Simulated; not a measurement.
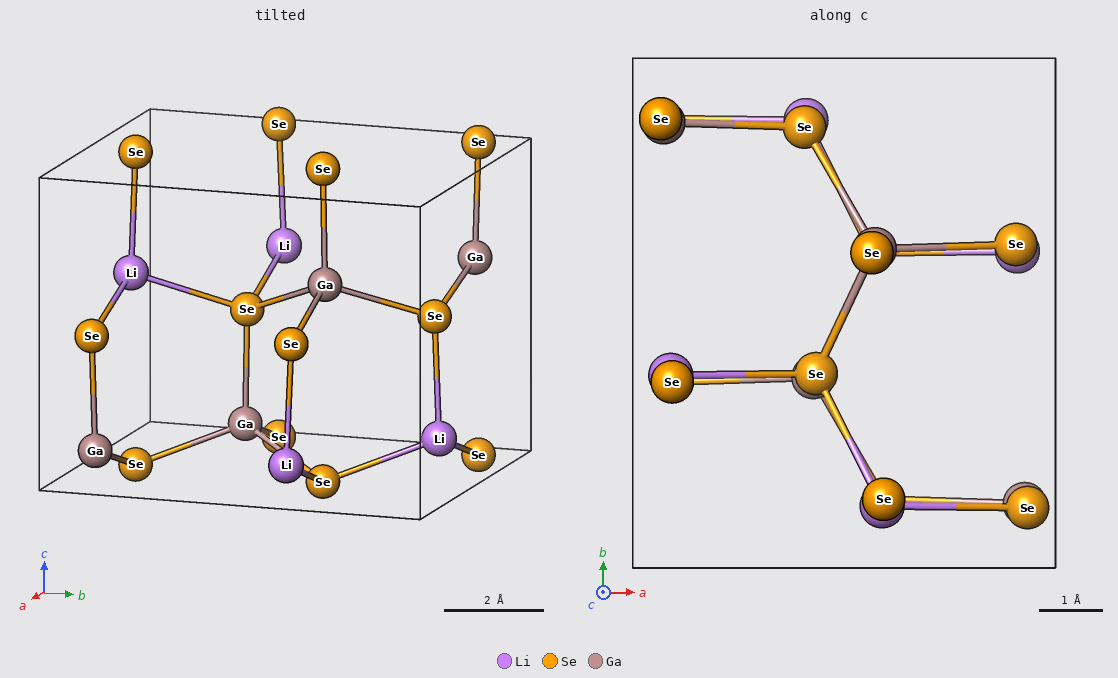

Ball-and-stick drawing of the structure, looking slightly off an axis and along the c axis. The conventional unit cell is outlined; an atom on or near a face, edge or corner is repeated at each equivalent position. Cell: a = 6.79 Å, b = 8.19 Å, c = 6.50 Å, α = 90.00°, β = 90.00°, γ = 90.00°.

The structure is a structure as deposited in the Crystallography Open Database, scaled to 98.2 % of the listed volume; no relaxation was done. It was run through an electronic-structure code as a DFT input.

### State composition, symmetry and coordination.

The solid is LiGaSe$_{2}$. The symmetry is that of Pna2_1 (No. 33), on a primitive orthorhombic lattice. Cell content 4 Li, 4 Ga, 8 Se; Z = 4. Li is linked to four Se in a tetrahedral arrangement at about 2.5 Å. Se is linked to two Li and two Ga in a distorted tetrahedral arrangement (about 2.5 Å to Li, 2.4 Å to Ga). Ga is coordinated by four Se in a tetrahedral arrangement at about 2.4 Å. The bonds build a three-dimensional framework.

Theory: DFT, PAW plane waves, r2SCAN. Numerical settings: plane waves up to 500 eV, 4×3×4 k-mesh, Fermi-Dirac smearing of 0.038 eV, no spin polarisation.

### What is the electronic character?

A semiconductor at this level, with a gap of 2.95 eV on the k-mesh.

### What are the atomic charges by Bader's partition?

Li +0.88 e; Ga +1.13 e; Se -1.00 e.

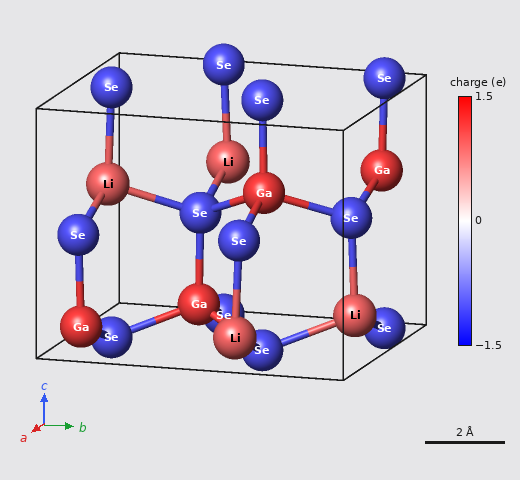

The atoms coloured by those charges. The run's cell of 16 atoms is drawn.

### Is the geometry at rest?

No. The largest force is 0.22 eV/Å, on Se. The pressure is 2.1 GPa, so the cell would expand.

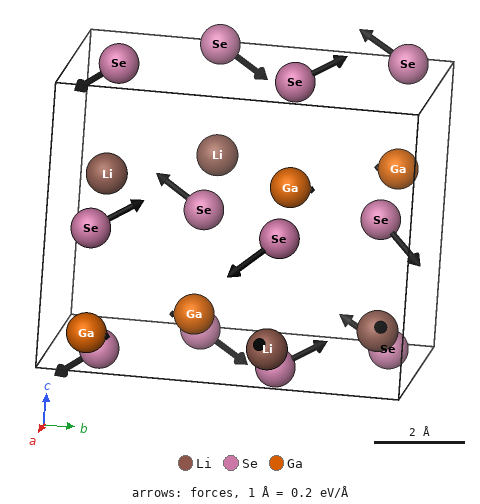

The forces as arrows. The run's cell of 16 atoms is drawn.

Timing: the run behind this (16 atoms in its input) took 4.4 min of wall time on one thread (processor not recorded). The program was a development build.
